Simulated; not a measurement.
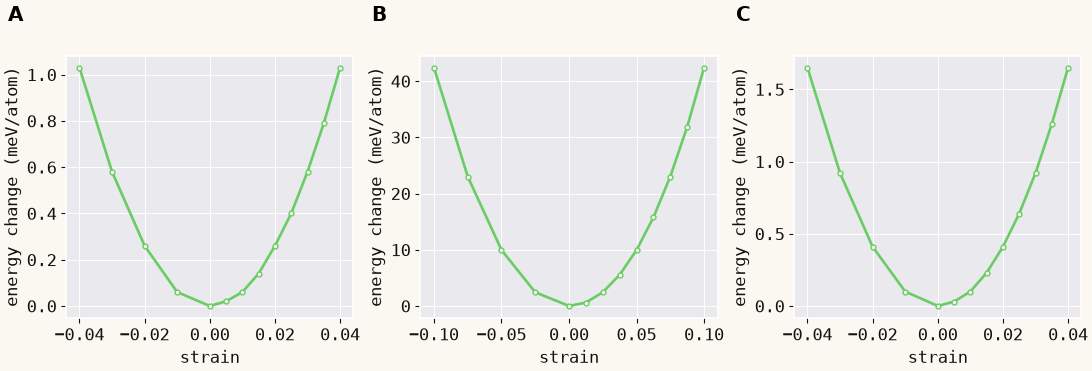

Each panel shows the energy change against strain for one of these solids: CsI, Pm-3m (No. 221), 47.6 Å³/atom, strain pattern [0, 0, 0, 0, 1, 0]; K, Im-3m (No. 229), 71.8 Å³/atom, strain pattern [0, 0, 0, 0, 0, 1]; Pd, Fm-3m (No. 225), 14.7 Å³/atom, strain pattern [0, 0, 0, 0, 1, 0].

Method: homogeneous strain of a crystal along one Voigt pattern with engineering shear, fractional coordinates fixed, by plane-wave density functional theory with PAW datasets, free energies less that of the undisturbed cell, pressure positive in compression; scalar-relativistic. Level: PBE, no spin polarisation.

Q: Match the panels to the solids.

A: A is K (energy change from 0.00 meV/atom to 1.03 meV/atom); B is Pd (energy change from 0.00 meV/atom to 42.39 meV/atom); C is CsI (energy change from 0.00 meV/atom to 1.65 meV/atom).

For CsI, limits of the calculation: reference crystal is not relaxed.

For K, limits of the calculation: reference crystal is not relaxed.

For Pd, limits of the calculation: reference crystal is not relaxed.

Time and hardware: 27 of the runs behind this (PBE single point) took 2.5 to 18 s of wall time each (median 10 s), on one thread of various Arm Neoverse processors. Launch command: `dft run input.yaml --threads 1 --pin off --max-ram 2560MiB --backend cpu --events-out ev --progress --plain --runs-dir out`. The hosts were shared, and the program was a development build.
